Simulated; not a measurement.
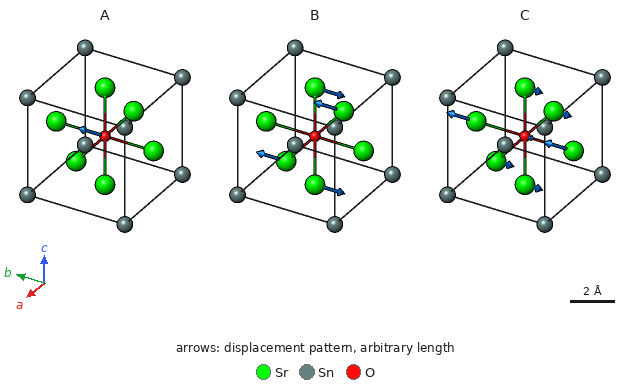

Three optical modes of crystalline Sr$_{3}$SnO at the zone centre, in no order (one member of each degenerate set). The blue arrows give the relative displacements of the atoms. The picture is a ball-and-stick view of the cell of the calculation, seen from a free direction.

Level of theory: DFT PBE, scalar-relativistic, plane waves, PAW. Set-up: plane-wave cutoff 420 eV; k-point mesh 8 × 8 × 8; occupations fermi dirac; smearing width 0.15 eV; no spin polarisation.

The frequencies depend somewhat on the k-mesh and the smearing.

Question: Rank the modes by frequency, softest first.

Answer: B (85 cm⁻¹), C (154 cm⁻¹), A (232 cm⁻¹). B, T₂u: The Sn and O atoms stay at rest; all motion is along b; atoms of one kind move against one another, with no net shift of their sublattice; the O–Sr bond lengths don't change to first order, so for these it is a bending, tilting or sliding motion. C, T₁u: The Sn atoms hardly move; all motion is along b; of the bonds it mainly stretches O–Sr, some lengthening while others shorten; the kinetic energy is shared as Sr 99 %, O 1 %. A, T₁u: The Sn atoms hardly move; the O sublattice moves against the Sr sublattice, along b; it stretches short O–Sr bonds (2.59 Å); the kinetic energy is shared as O 95 %, Sr 4 %, Sn 1 %. The crystal is metallic in this run.

The PBE phonon run behind this took 2.3 min of wall time on one thread of Intel Xeon 6975P-C (Granite Rapids), with a peak memory of 1.7 GiB. Launch command: `dft run input.yaml --threads 1 --pin off --max-ram 2560MiB --backend cpu --events-out ev --progress --plain --runs-dir out`. The host was shared, so the time is rough. The program was a development build.
